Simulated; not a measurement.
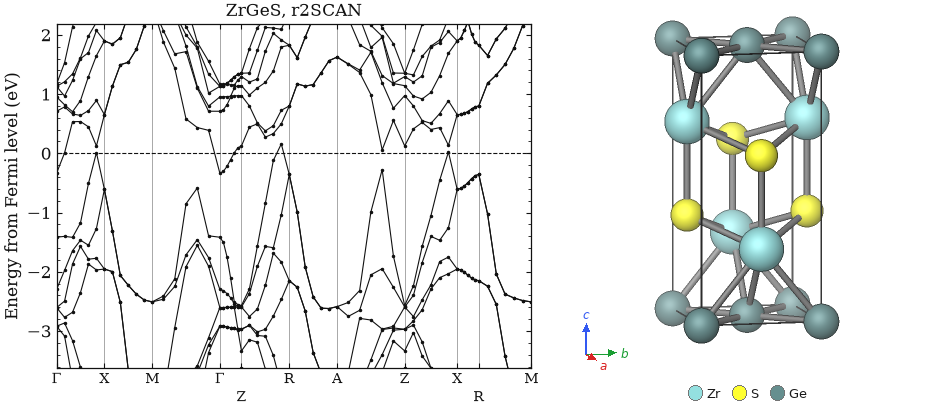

Band structure of ZrGeS, space group P4/nmm, 6 atoms in the cell, beside the structure. Computed with an electronic-structure code: DFT with r2SCAN, PAW plane waves, no spin polarisation, 9×9×4 k mesh, 500 eV cutoff, Fermi-Dirac smearing of 0.1 eV. Energies are counted from the Fermi level. The path runs straight from each named point to the next. The path has few k points, so lines between them are rough.

A metal: bands cross the Fermi level along this path. The last band that the electron count would fill rises to 0.16 eV above the Fermi level between Z and R, leaving holes there, and the next band dips to 0.34 eV below it at Γ, holding electrons: an overlap of 0.49 eV. At R the nearest levels lie 0.36 eV below and 0.80 eV above the Fermi level.

Time and hardware: the run behind this (6 atoms in its input) took 54 s on one thread (processor not recorded). The program was a development build.
